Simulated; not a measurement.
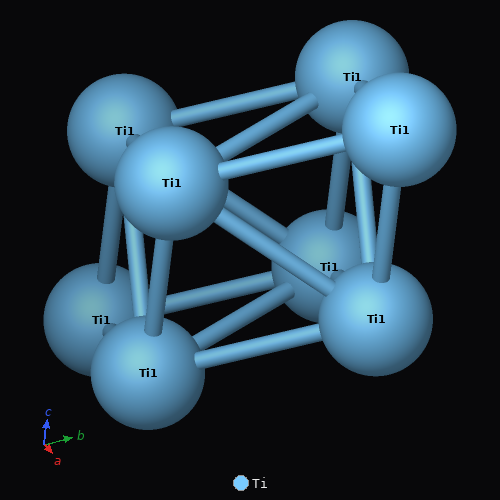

The system is Ti (Fm-3m, No. 225; 1 atom in the cell); the picture shows the reference structure. 
- The energy is mapped over two homogeneous strains (x, y and z along the cube axes).
- Coordinates scanned: (1) normal strain along x; (2) normal strain along y.
- Nothing is relaxed (symmetry fixes all fractional coordinates).
- The grid has 9 × 9 points; 45 points were computed and 36 follow by symmetry.
- Points are written as (first, second).
- Energies are in meV/atom, from the lowest grid point.
- All numbers below come from DFT LDA, scalar-relativistic, plane waves, PAW. Settings: cutoff 520 eV, k-mesh 20×20×20, gaussian smearing 0.15 eV, no spin polarisation.

Its coordinates:

```xyz
1
Lattice="0.0000 2.0005 2.0005 2.0005 0.0000 2.0005 2.0005 2.0005 0.0000" Properties=species:S:1:pos:R:3 pbc="T T T"
Ti    0.0000    0.0000    0.0000
```

Range: normal strain along x from −7.00 to 7.00 %; normal strain along y from −7.00 to 7.00 %.

### What will the energy surface look like?

The lowest grid point is at (0.00 %, 0.00 %). It is the only kind of minimum in the scanned range. The highest grid point, (−7.00 %, −7.00 %), lies 142 meV/atom above the lowest. Round the minimum the valley is strongly tilted: raising normal strain along x shifts the best value of normal strain along y downwards (coupling k₁₂/√(k₁₁k₂₂) about 0.8).

```tsv
normal strain along y ↓, normal strain along x →	−7.00	−5.25	−3.50	−1.75	0.00	1.75	3.50	5.25	7.00
7.00	14	12	14	21	32	46	64	85	109
5.25	14	8	7	11	18	29	45	63	85
3.50	18	9	4	4	8	17	29	45	64
1.75	26	13	5	1	2	7	17	29	46
0.00	39	22	10	2	0	2	8	18	32
−1.75	57	35	19	8	2	1	4	11	21
−3.50	80	54	34	19	10	5	4	7	14
−5.25	108	78	54	35	22	13	9	8	12
−7.00	142	108	80	57	39	26	18	14	14
```

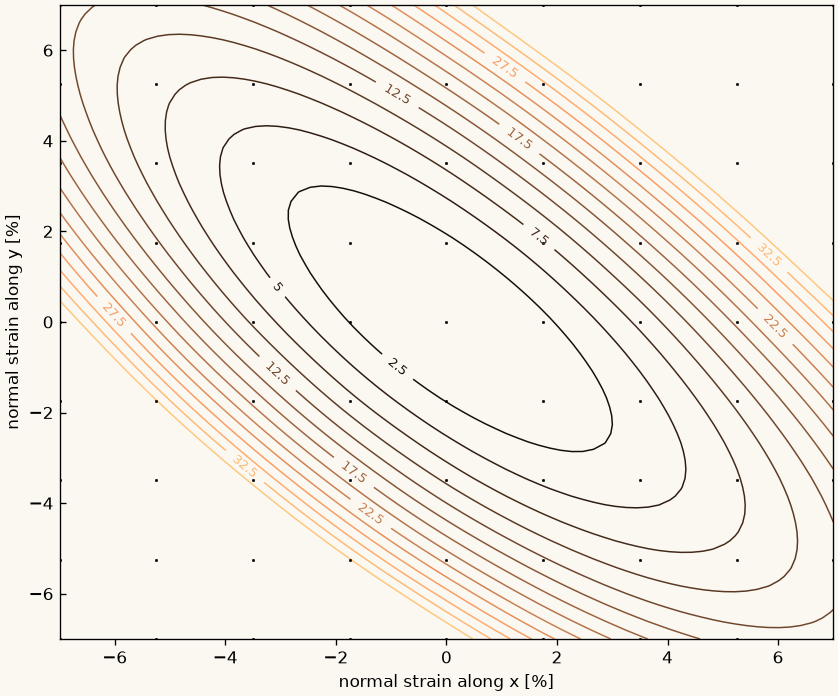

The picture shows contour lines labelled in meV/atom (none above 35), dots at the grid points. Between grid points the surface is interpolated.

Each point was launched as `dft run input.yaml --threads 1 --pin off --max-ram 2048MiB --backend cpu --events-out ev --progress --plain --runs-dir out`. Time for the 45 points that were run: 3.3 min on 1 thread of AMD EPYC 9R45 96-Core Processor (Zen 5), on a shared host.

PAW datasets: the set soft_1.
